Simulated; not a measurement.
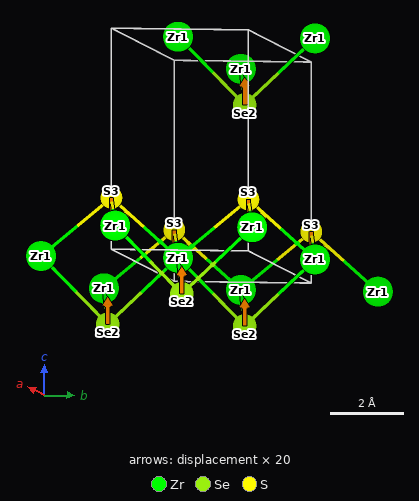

This is a relaxation of crystalline ZrSeS (set up in P3m1). The starting structure is drawn; orange arrows show the displacements (the part carried along by the change of the cell is left out), magnified 20 times.

Style: ball-and-stick. Shown: the cell of the calculation, from a free direction.

Case: volume × 1.03, shape and atoms relaxed.

The calculation used DFT r2SCAN, scalar-relativistic, plane waves, PAW.

The input:
```yaml
crystal:
  lattice:
    - [3.7870996774, 0.0, 0.0]
    - [-1.8935498387, 3.2797245273, 0.0]
    - [0.0, 0.0, 6.3285005803]
  atoms:
    - { symbol: Zr, position: [0.6666666667, 0.3333333333, 0.0124841788] }
    - { symbol: Se, position: [0.3333333333, 0.6666666667, 0.7548555938] }
    - { symbol: S, position: [0.0, 0.0, 0.2326602374] }
basis:
  ecutwfc: 500
kpoints:
  mp_grid: { grid: [9, 9, 6] }
hamiltonian:
  xc: r2scan
scf:
  occupations: { method: gaussian, width: 0.02 }
output:
  forces: true
  stress: true
  eigenvalues: true
relax:
  adjacent_minimum: "off"
  f_tol: 0.01
  max_steps: 30
  cell: { stress_tol: 0.1, fix: [volume] }
```

Describe the change and its energy.

The atom that moves furthest relative to the cell is Se2 (0.041 Å along +c). By element the largest moves are Se 0.041 Å, S 0.039 Å, Zr 0.002 Å. The drawn cell changes at constant volume: a = b 3.787 → 3.757 Å (−0.8 %), c 6.329 → 6.430 Å (+1.6 %). Near-neighbour distances that change, for instance: Zr1–Se2 2.727 → 2.703 Å, Zr1–S3 2.593 → 2.570 Å. The space group stays P3m1 (No. 156). After 2 accepted moves (4 points after the start) the energy has fallen by 14.6 meV per cell of the calculation. Largest force component: 0.33 eV/Å at the start, 0.0054 eV/Å at the end. Pressure: −2.36 GPa at the start and −0.34 GPa at the end. The line search rejected the trial step at point 1 of the run, counted from 0. The SCF was repeated once at an unchanged geometry on a basis and grid sized afresh for the cell, which shifted the energy by less than 0.05 meV per cell of the calculation at most. The run took about 2.2 core-minutes on a shared host.
